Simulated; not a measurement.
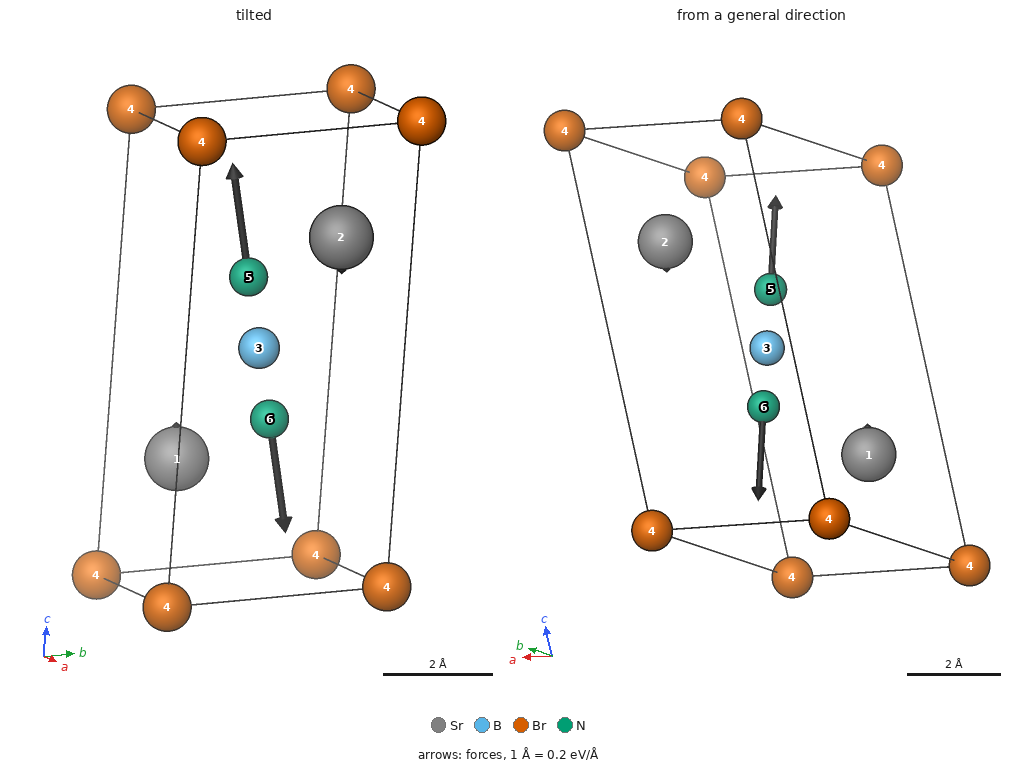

Shown here is a spheres-only view of the crystal, taken slightly off an axis and from a general direction. The lines enclose the cell (the run's own, in a reduced setting); boundary atoms appear with their images. The arrows are the computed forces on the atoms.

System: Sr$_{2}$BBrN$_{2}$. Results below were computed with DFT, PBE, plane waves, PAW; the settings were plane-wave cutoff 420 eV, k-points about 0.23 Å⁻¹ apart, Fermi-Dirac smearing of 0.02 eV, no spin polarisation.

Are the forces small enough to call this converged?

No. The atoms still feel forces of up to about 0.37 eV/Å, far above a usual threshold of 0.01 to 0.03 eV/Å.

Identify the atom with the maximum force.

N5 and N6, about 0.37 eV/Å.

The structure comes from a structure listed in the Materials Project. The cell was then strained or its atoms displaced on purpose. A calculation with the program used it as input.

Cost: the PBE single point behind this (6 atoms in its input) took 20 s (wall time) on 4 threads of Arm Neoverse V1, with a peak memory of 0.85 GiB. The host was shared with other jobs. The program was a development build.
